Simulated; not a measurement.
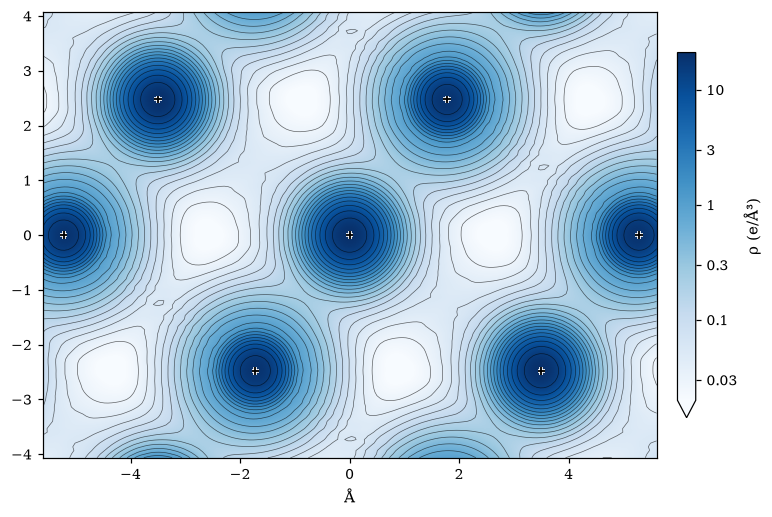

The valence charge density (pseudo) on a plane through atoms (crosses mark nuclei in the plane).

Theory: DFT, PBE, PAW with the program's default frozen-core files, scalar-relativistic.

Candidates:
A. SiC, a = 5.33 Å, b = 3.07 Å, c = 3.07 Å, α = 90.00°, β = 125.26°, γ = 90.00°. Space group Cm; changed on purpose from its base cell (atom 1 (Si) moved by [0.056569, 0.056569, 0.0] Å, PAW files); not relaxed (largest force 1.6 eV/Å); computed pressure about 6 GPa in this cell.
B. AgI, a = 4.29 Å, b = 4.29 Å, c = 10.51 Å, α = 90.00°, β = 90.00°, γ = 120.00°. Space group R3m; changed on purpose from its base cell (atom 1 (Ag) moved by [0.017321, 0.017321, 0.017321] Å, PAW files).
C. W, a = 3.13 Å, b = 3.13 Å, c = 3.19 Å, α = 90.00°, β = 90.00°, γ = 90.00°. Space group I4/mmm; computed pressure about 10 GPa in this cell.

> Which candidate gave the map?

Candidate B: AgI on the (110) plane of the conventional cell, which holds Ag and I. Ag–I (3.02 Å): ρ at the midpoint is about 0.23 e/Å³.

Run times: 3 timed runs behind this needed 4.9 to 35 s of wall time each, on one thread of Arm Neoverse V1. Launch command: `dft run input.yaml --threads 1 --pin off --max-ram 2048MiB --backend cpu --events-out ev --progress --plain --runs-dir out`. The hosts were shared with other jobs. The program was a development build.
